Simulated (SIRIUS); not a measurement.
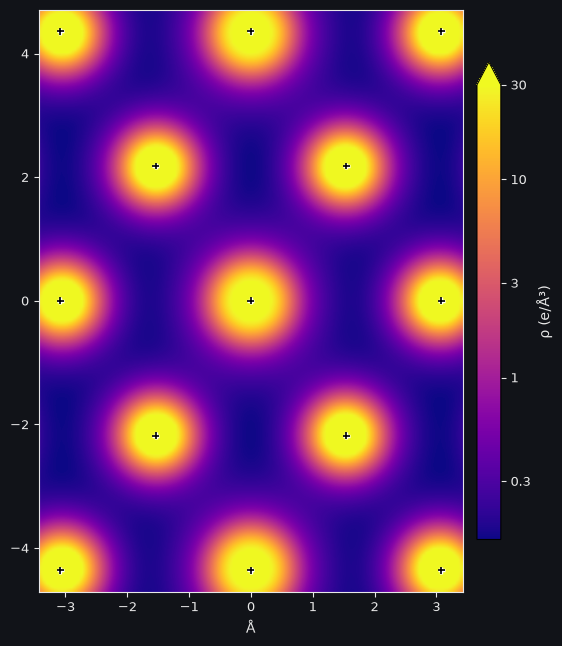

The electron density on a plane through atoms (crosses mark nuclei in the plane).

Level of theory: Kohn-Sham DFT of a periodic cell, PBEsol, all-electron FP-LAPW in SIRIUS.

Candidates:
A. Ge$_{2}$Mo, a = 3.32 Å, b = 3.32 Å, c = 8.19 Å, α = 90.00°, β = 90.00°, γ = 90.00°. Space group I4/mmm; a structure from a database of computed crystals, not necessarily the ambient phase.
B. WS$_{2}$, a = 3.16 Å, b = 3.16 Å, c = 6.43 Å, α = 75.78°, β = 75.78°, γ = 60.00°. Space group P1; not relaxed (largest force 1.7 eV/Å).
C. Cu$_{3}$Sn, a = 6.17 Å, b = 6.17 Å, c = 6.17 Å, α = 90.00°, β = 90.00°, γ = 90.00°. Space group Fm-3m; a structure from a database of computed crystals, not necessarily the ambient phase.

Question: Which candidate gave the map?

Answer: Candidate C: Cu$_{3}$Sn on the (110) plane of the conventional cell, which holds Sn and Cu. Cu–Sn (2.67 Å): ρ at the midpoint is about 0.29 e/Å³. Cu–Cu (2.67 Å): the density is about 0.22 e/Å³ at the midpoint.

Cost: 3 timed runs behind this (PBEsol single point; inputs of 3 to 4 atoms) needed 2.8 to 41 min of wall time each, on one thread of Arm Neoverse V1 or Arm Neoverse V2. The hosts were shared with other jobs, which can slow a run.
